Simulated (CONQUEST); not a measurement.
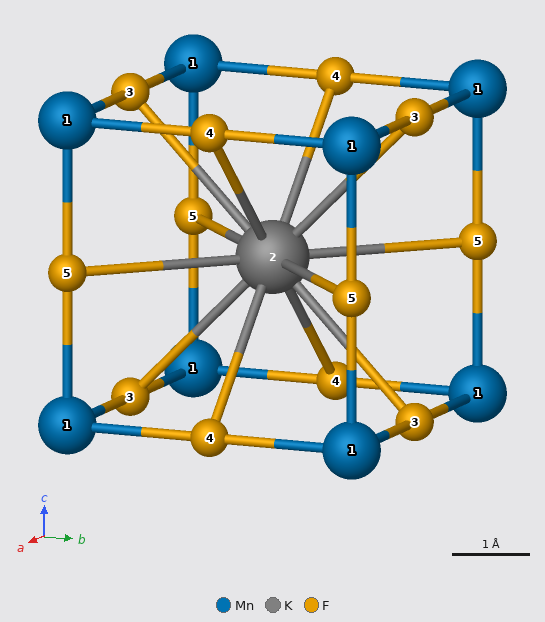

**Figure 1.** The structure as given in the input (ball-and-stick view of the cell of the calculation, seen slightly off an axis; atoms are numbered from 1 in the order of the input).

## KMnF3: band-structure run

System: KMnF3 (Pm-3m, 5 atoms in the cell).
Method: Kohn-Sham DFT of a periodic cell, PBEint, PseudoDojo NC PBEsol, spin-polarised (CONQUEST 1.3).

The structure derives from an entry of the Crystallography Open Database. It belongs to a series of runs on one base structure; here: volume scaled by 0.92.

### The input
```
IO.Title KMnF3
IO.Coordinates coords.dat
IO.FractionalAtomicCoords F
IO.Iprint 2
IO.Iprint_init 1
General.NumberOfSpecies 3
General.PseudopotentialType hamann
General.DistanceUnits A
General.FunctionalType -60062
General.DifferentFunctional T
AtomMove.TypeOfRun static
AtomMove.FullStress T
Grid.GridCutoff 150
DM.SolutionMethod diagon
Diag.MPMesh F
Diag.kT 0.00099223
minE.SCTolerance 1e-6
SC.MaxIters 100
Spin.SpinPolarised T
Spin.FixSpin F
SC.LinearMixingFactor 0.3
SC.MaxPulay 8
minE.SelfConsistent F
General.LoadRho T
Diag.KspaceLines T
Diag.NumKptLines 6
Diag.NumKpts 10
IO.writeDOS T
%block ChemicalSpeciesLabel
1 54.940 Mn
2 39.100 K
3 19.000 F
%endblock
%block Mn
Atom.SpinNeUp 9.5000
Atom.SpinNeDn 5.5000
%endblock
%block K
Atom.SpinNeUp 4.5000
Atom.SpinNeDn 4.5000
%endblock
%block F
Atom.SpinNeUp 3.5000
Atom.SpinNeDn 3.5000
%endblock
%block Diag.KpointLines
0.000000 0.000000 0.000000
0.000000 0.500000 0.000000
0.000000 0.500000 0.000000
0.500000 0.500000 0.000000
0.500000 0.500000 0.000000
0.000000 0.000000 0.000000
0.000000 0.000000 0.000000
0.500000 0.500000 0.500000
0.500000 0.500000 0.500000
0.000000 0.500000 0.000000
0.500000 0.500000 0.000000
0.500000 0.500000 0.500000
%endblock
```

Machine: 1 thread of AMD EPYC (Zen 5), 16 GiB of memory available, shared host.

Launch command:
```bash
Conquest (self-consistent run, then this one in the same folder)
```

### Output
```
Simulation cell dimensions:     4.0745 A  x     4.0745 A  x     4.0745 A

      Atomic coordinates (A )
         Atom         X         Y         Z  Species
            1    0.0000    0.0000    0.0000        1
            2    3.8498    3.8498    3.8498        2
            3    3.8498    0.0000    0.0000        3
            4    0.0000    3.8498    0.0000        3
            5    0.0000    0.0000    3.8498        3
    Using
        This calculation includes non-local pseudopotentials,
         with a maximum core radius of     11.52907648

    Job title: KMnF3
    Job to be run: static calculation

    Ground state search:
      Support functions represented with PAO basis
      1:1 PAO to SF mapping
      Spin-polarised electrons; population difference free
      Solving for the K matrix using diagonalisation
      Using Fermi-Dirac smearing

    Integration grid size:     48 x   48 x   48

    Integration grid spacing:  0.085 A  x 0.085 A  x 0.085 A

    Number of species:  3
    --------------------------------------------------------
    |   #  mass (au)  Charge (e)  SF Rad (A )  NSF  Label  |
    --------------------------------------------------------
    |   1     54.940      15.000        3.905   16  Mn     |
    |   2     39.100       9.000        6.197    6  K      |
    |   3     19.000       7.000        2.462    8  F      |
    --------------------------------------------------------

    LibXC version:  6. 2. 2
    Using the GGA functional PBE for hybrid interfaces
    Using the GGA functional PBE for hybrid interfaces

           radial cut-off to be used is taken to be max PAO cut-off radius for this species:    7.153843

           greatest ang. mom. for making density from PAOs:  2

           radial cut-off to be used is taken to be max PAO cut-off radius for this species:   11.529076

           greatest ang. mom. for making density from PAOs:  1

           radial cut-off to be used is taken to be max PAO cut-off radius for this species:    4.420713

           greatest ang. mom. for making density from PAOs:  1
    Minimum blocs/proc is     1728. Maximum blocs/proc is     1728
    set_atom_dens: In set_atomic_density, electrons (spin=1):      24.500000000000
    set_atom_dens: In set_atomic_density, electrons (spin=2):      20.500000000000
 matrix_size & matrix_size_padH =           46          46

    Screened ion int: energy:    -170.011291125425 Ha

          Harris-Foulkes Energy            :      -212.583312667050848 Ha
          (TS=0 as O(N) or entropic contribution is negligible)
          DFT Total Energy                 :      -212.492543664310148 Ha
          Total number of electrons        :        45.000006024935892
          Number of electrons spin up      :        24.999981323301860
          Number of electrons spin down    :        20.000024701634032
          Spin polarisation (NeUP - NeDN)  :         4.999956621667828
      | Number of electrons (u/d)=        24.999981       20.000025
      |* band energy as 2Tr[K.H] =       -40.131991326364201 Ha
      |  screened ion-ion energy =      -170.011291125425004 Ha
      |  Ha correction           =        -2.186488638521708 Ha
      |  XC correction           =        -0.253541576739918 Ha
      |* Harris-Foulkes energy   =      -212.583312667050848 Ha
      |* DFT total energy        =      -212.492543664310148 Ha
      |  estimated accuracy      =        -0.090769002740700 Ha
    get_E_and_F: Change in energy during last step of electronic optimisation:  0.00000E+00

    BIBLIOGRAPHY: Please consider citing the following references in the conquest.bib file

    CONQUEST:         Bowler2002pt, Miyazaki2004, Nakata2020
    Basis:            Bowler2019
    DM:               Bowler:2006xr
    Pseudopotentials: Hamann2013, Bowler2019
    XC references from LibXC:

    Warnings written to file Conquest_warnings; please check
```

### Results in brief

| quantity | value |
| --- | --- |
| outcome | converged |
| space group (tolerance 0.01 Å) | Pm-3m (221) |
| electrons treated | 45 |
| Fermi energy of the self-consistent step | −4.107 eV |
| gap on the band path | 1.14 eV |
| net moment of the cell | 5.00 μB |
| wall time | 9.8 s |
| peak memory | 0.65 GiB |

### Remarks

Further notes kept with the run: read_and_write: Functional in input file differs to pseudopotential but proceeding: -60062 -116133. Points of doubt noted for this run: output prints bohr positions as angstrom; potential of other functional; small atomic basis.
